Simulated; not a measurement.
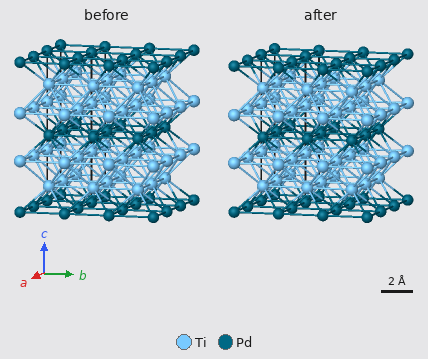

The structure of a crystal of Ti2Pd (set up in I4/mmm) (coarse preliminary run) before (left) and after (right) a relaxation, at one scale.

Style: ball-and-stick. Shown: the conventional cell (2 times the calculation's cell), repeated 3 × 3 × 1 with one cell outlined, slightly off an axis. Lengths and directions refer to the drawn axes.

Method: DFT PBEsol, scalar-relativistic, plane waves, PAW.

The input:
```yaml
crystal:
  lattice:
    - [-1.545, 1.545, 5.027]
    - [1.545, -1.545, 5.027]
    - [1.545, 1.545, -5.027]
  atoms:
    - { symbol: Ti, position: [0.34, 0.34, 0.0] }
    - { symbol: Ti, position: [0.66, 0.66, 0.0] }
    - { symbol: Pd, position: [0.0, 0.0, 0.0] }
basis:
  ecutwfc: 420
kpoints:
  mp_grid: { grid: [8, 8, 8] }
hamiltonian:
  xc: pbesol
scf:
  occupations: { method: gaussian, width: 0.1 }
output:
  forces: true
  stress: true
  eigenvalues: true
relax:
  adjacent_minimum: "off"
  f_tol: 0.05
  max_steps: 80
  cell: { stress_tol: 0.5 }
```

Run as
```bash
dft run input.yaml --threads 1 --pin off --max-ram 1331MiB --backend cpu --events-out ev --progress --plain --runs-dir out
```

Q: Summarise the run.

A: The largest moves relative to the cell, 0.043 Å, are those of Ti1 and Ti2. Ti2 goes along +c. Pd stays in place. Cell: a = b 3.090 → 3.084 Å (−0.2 %), c 10.054 → 9.797 Å (−2.6 %). Volume −2.9 %. Some distances before and after: Ti1–Ti2 2.837 → 2.751 Å, Ti1–Ti1 3.090 → 3.084 Å, Pd3–Pd3 3.090 → 3.084 Å. The space group stays I4/mmm (No. 139). After 2 accepted moves (4 points after the start) the energy has fallen by 15.4 meV per atom. The largest force component goes from 0.61 to 0.0074 eV/Å. The pressure goes from −3.41 to 0.17 GPa. The line search rejected the trial step at point 1 of the run. The SCF was repeated once at an unchanged geometry on a basis and grid sized afresh for the cell, which shifted the energy by 0.1 meV per atom at most.

Timing: the PBEsol cell relaxation behind this (3 atoms in its input) took 10 s of wall time on one thread (processor not recorded). The program was a development build.
